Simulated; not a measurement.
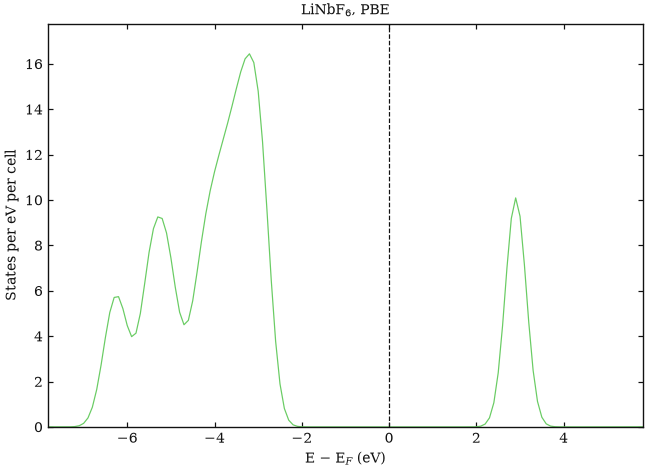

Density of states. Energies are counted from the Fermi level. The DOS curve is built from the levels of the k mesh with Gaussians 0.55 eV wide, which also blur the band edges; ripples of that width can come from the mesh.

Structure: LiNbF6, space group R-3 (No. 148), 8 atoms in the primitive cell, relaxed with r2SCAN; a = 5.207 Å, c = 13.610 Å (hexagonal axes).

Level of theory: PBE, built-in PAW set, no spin polarisation, no spin-orbit coupling, 6×6×6 k mesh, 420 eV cutoff.

> Is there a gap at the Fermi level, and how wide?

There is a gap; over the k points computed it is 5.62 eV.

> Where is the tallest peak of the filled states in the window?

Within the window shown, the tallest peak of the filled states lies 0.4 eV under the valence-band top, at about 16 states per eV and cell.

LDA, GGA and most meta-GGA functionals understate gaps. The cell is at 4 GPa in this functional. The cell comes from a database of computed structures, and whether it is the stable form of this composition wasn't checked.

The PBE band structure behind this (8 atoms in its input) needed 7 s of wall time on 4 threads of Arm Neoverse V1. The command was `dft run input.yaml --threads 4 --pin off --max-ram 5529MiB --backend cpu --events-out ev --progress --plain --runs-dir out`. The host was shared with other jobs. The program was a development build.
